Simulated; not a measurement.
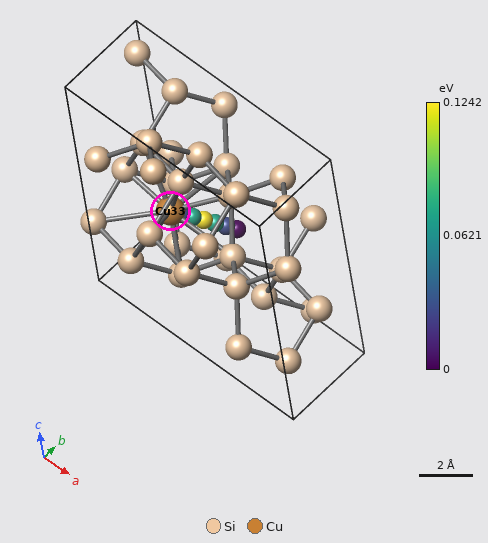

A nudged-elastic-band calculation for a defect cell of composition CuSi₃₂ (33 atoms in the cell). Images are numbered from 0 (start) to 6 (end). The start is drawn whole; smaller spheres mark the moving atoms (Cu) in the later images, joined by lines and coloured by the energy of the image relative to the start. A ball-and-stick model of the reduced simulation cell (origin moved), seen slightly off an axis. The moving atom is ringed, with any periodic copies. Lengths and directions refer to the drawn axes. Bonds to atoms that aren't drawn are left out.

Method: DFT PBE, scalar-relativistic, plane waves, PAW. Run with plane-wave cutoff 420 eV; k-point mesh 2 × 2 × 2; Gaussian smearing 0.02 eV; 5 movable images; climbing image.

Describe the path and its energy.

The Cu atom travels furthest, 3.20 Å from end to end, along [1 1 0], on a straight line. At the highest image its nearest neighbour (Si) is 2.35 Å away, against 2.53 Å at the start, and the surrounding atoms stand up to 0.09 Å off the mean of their end positions. The two ends have the same energy, and the highest point, image 3, lies 0.124 eV above the start. The band is converged.

Cost: 5.4 min on 4 threads of Arm Neoverse V2, on a shared host, peak memory 3.1 GiB.
